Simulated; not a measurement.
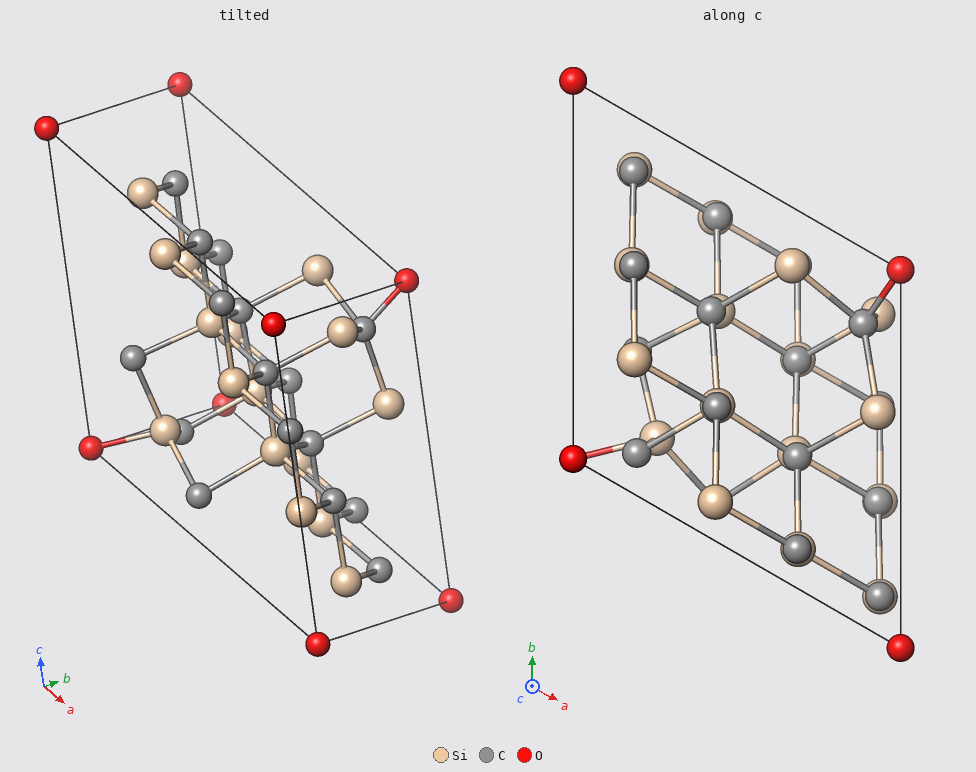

Structure drawing (ball-and-stick), viewed slightly off an axis and along the c axis. Atoms at the boundary of the simulation cell (the box) are drawn once for each face, edge or corner they touch. Cell: a = 7.586 Å, b = 7.586 Å, c = 7.586 Å, α = 109.47°, β = 109.47°, γ = 109.47°.

Formula: Si$_{16}$C$_{16}$O. There is no symmetry operation other than the lattice translations (P1). In the cell are 16 Si, 16 C, 1 O, which makes 1 formula unit.

The structure was taken from a structure listed in the Materials Project, repeated into a supercell with a point defect put in. The atoms were relaxed in a fixed cell with DFT PBE, scalar-relativistic, plane waves, PAW.

Run time: the PBE relaxation behind this (33 atoms in its input) took 45 s of wall time on 4 threads of AMD EPYC 7B13 (Zen 3), with a peak memory of 1 GiB. The host was shared with other jobs. The program was a development build.
